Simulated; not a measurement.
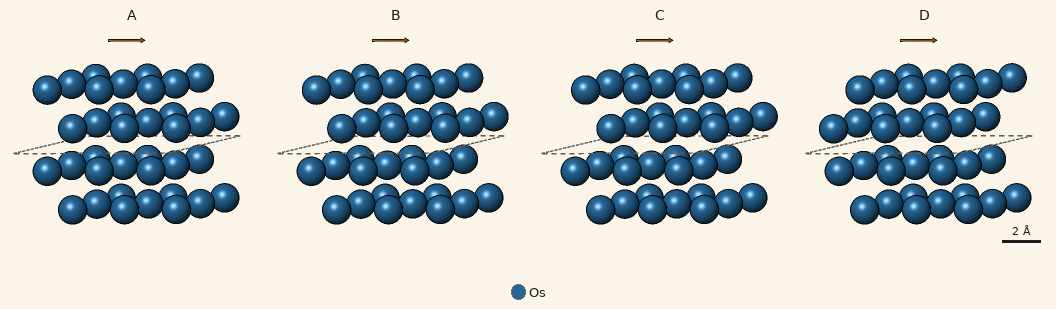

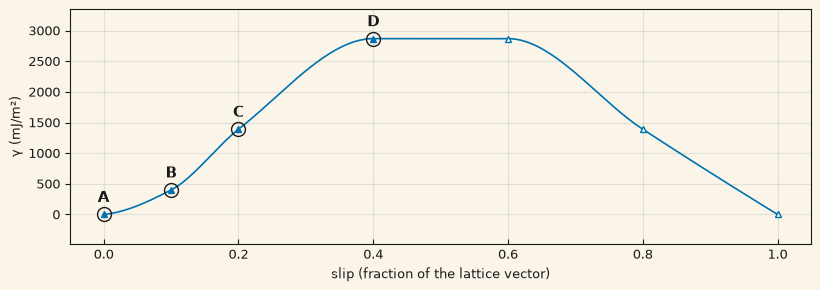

A scan of a crystal of Os (P6_3/mmc): the crystal above a cut along the (0 0 1) plane of the conventional cell (between a plane of Os below and one of Os above, 2.18 Å apart) is slid rigidly by fractions of an in-plane lattice vector 2.75 Å long (a generalised stacking fault). One cut stands in each cell, which starts 13.1 Å high; nothing is relaxed, and the dashed outline marks the cut, the arrow on top the direction of slip. The lettered frames are marked on the plot. Hollow markers are points alike by symmetry, not computed again. The picture is a spheres-only view of the layers on both sides of the cut, seen from the side, nearly along the cut plane.

These are results of DFT PBE, scalar-relativistic, plane waves, PAW, not measurements. (plane-wave cutoff 420 eV; k-point mesh 24 × 24 × 5; occupations gaussian; smearing width 0.15 eV; no spin polarisation). Energies (free energies at the smearing named) are counted from the relaxed crystal.

Q: What does the scan show?

A: The curve starts and ends at zero, since a full lattice vector restores the crystal. Its highest computed point is 2868 mJ/m² at slip 0.40 and 0.60. The points are too sparse to place its extrema closely. Relaxation across the fault would lower the values.

Timing: 4 of the runs behind this (PBE single point; inputs of 6 atoms) took 18 s to 4 min of wall time each, on 2 threads of Arm Neoverse V2. Launch command: `dft run input.yaml --threads 2 --pin off --max-ram 5120MiB --backend cpu --events-out ev --progress --plain --runs-dir out`. The hosts were shared, so the times are rough. The program was a development build.
